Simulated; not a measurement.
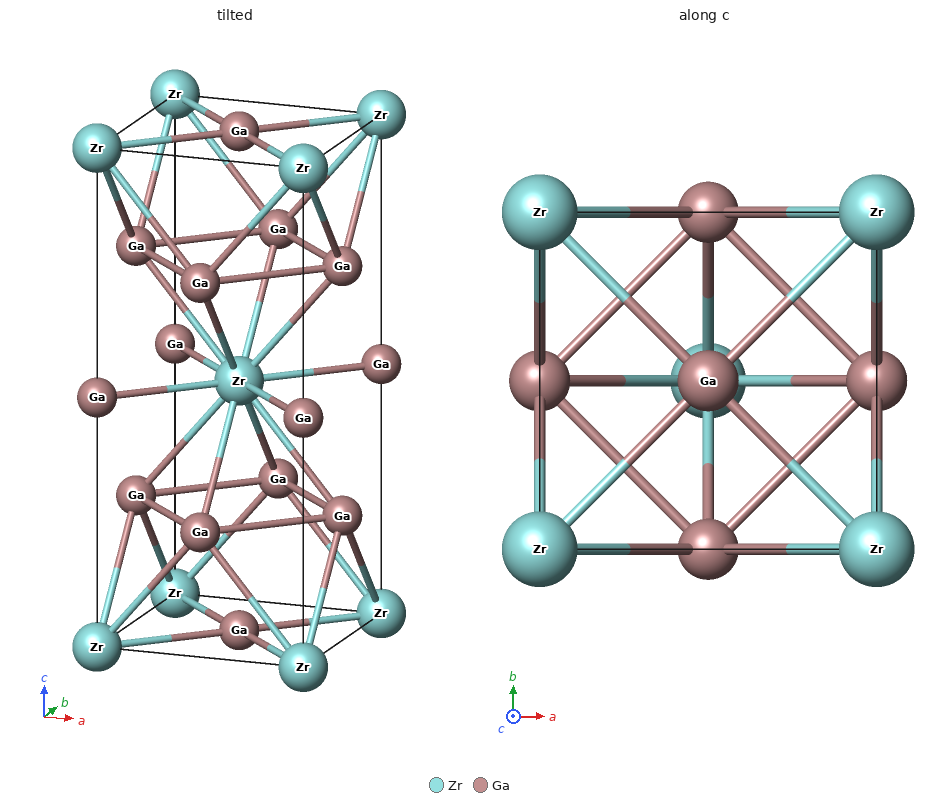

View slightly off an axis and along the c axis, drawn as a ball-and-stick model. The parallelepiped is the conventional unit cell.

Treated as bonds: Ga–Ga up to 2.98 Å, Ga–Zr up to 3.17 Å (cut-off distances).

> Count the atoms and give the formula.

ZrGa$_{3}$. The cell holds 2 Zr, 6 Ga, counting shared atoms by their share.

> Which of the Bravais lattices applies?

Body-centred tetragonal.

> What space-group symmetry does the structure have?

I4/mmm (No. 139), with Zr on 2a, Ga on 2b and Ga on 4d.

Starting structure: a structure as deposited in the Crystallography Open Database. Atoms and cell were optimised with DFT PBE, scalar-relativistic, plane waves, PAW.

A run of the PBE cell relaxation behind this (4 atoms in its input) took 2.9 min of wall time on one thread of Arm Neoverse V2, with a peak memory of 0.68 GiB. The host was shared, so the time is rough. The program was a development build.
